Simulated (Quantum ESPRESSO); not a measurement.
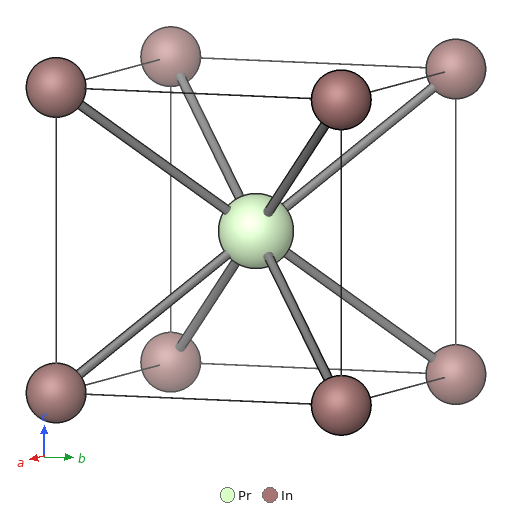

System: PrIn, space group Pm-3m (No. 221). The picture shows the conventional cell.

The given structure:
```
Pr In
1.0
     3.89873    0.00000    0.00000
     0.00000    3.89873    0.00000
     0.00000    0.00000    3.89873
Pr In
1 1
Direct
  0.50000 0.50000 0.50000
  0.00000 0.00000 0.00000
```

Calculation (Quantum ESPRESSO 7.5): plane-wave DFT, collinear spins; energies at scaled volumes of the given cell, shape and fractions fixed, counted from the fit's minimum, third-order Birch-Murnaghan fit. Level: PBE, collinear spin.

- k mesh: 7×7×7
- occupations: Fermi–Dirac
- smearing width: 0.05 eV
- potentials: SSSP 1.3 efficiency PBE
- wave cutoff: 748.3 eV
- density cutoff: 5987 eV

Predict the energy, pressure and cell moment against volume. The volume takes the values 27.85, 28.45, 29.04, 29.63, 30.22, 30.82 Å³/atom.

A third-order Birch–Murnaghan fit gives V0 = 29.60 Å³/atom, B0 = 43.3 GPa and B′ = 4.3. The energy is 15.51 meV/atom at volume 27.85 Å³/atom and 6.31 meV/atom at 30.82 Å³/atom; the lowest computed point is at volume 29.63 Å³/atom (0.00 meV/atom). The pressure falls from 2.96 GPa at volume 27.85 Å³/atom to −1.64 GPa at 30.82 Å³/atom, and changes sign near 29.58 Å³/atom. The cell moment rises from 2.61 μB at volume 27.85 Å³/atom to 2.74 μB at 30.82 Å³/atom.

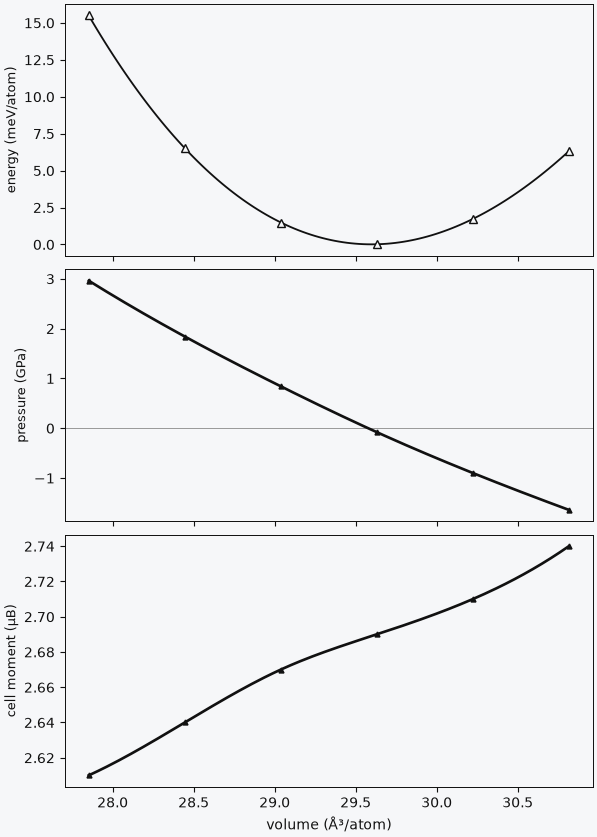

Limits of the calculation: may lie on a higher state.

The PBE equation of state behind this (2 atoms in its input) took 17 min of wall time on one thread of Arm Neoverse V1. Command: `OMP_NUM_THREADS=1 pw.x -in pw.in > pw.out`. The host was shared with other jobs.
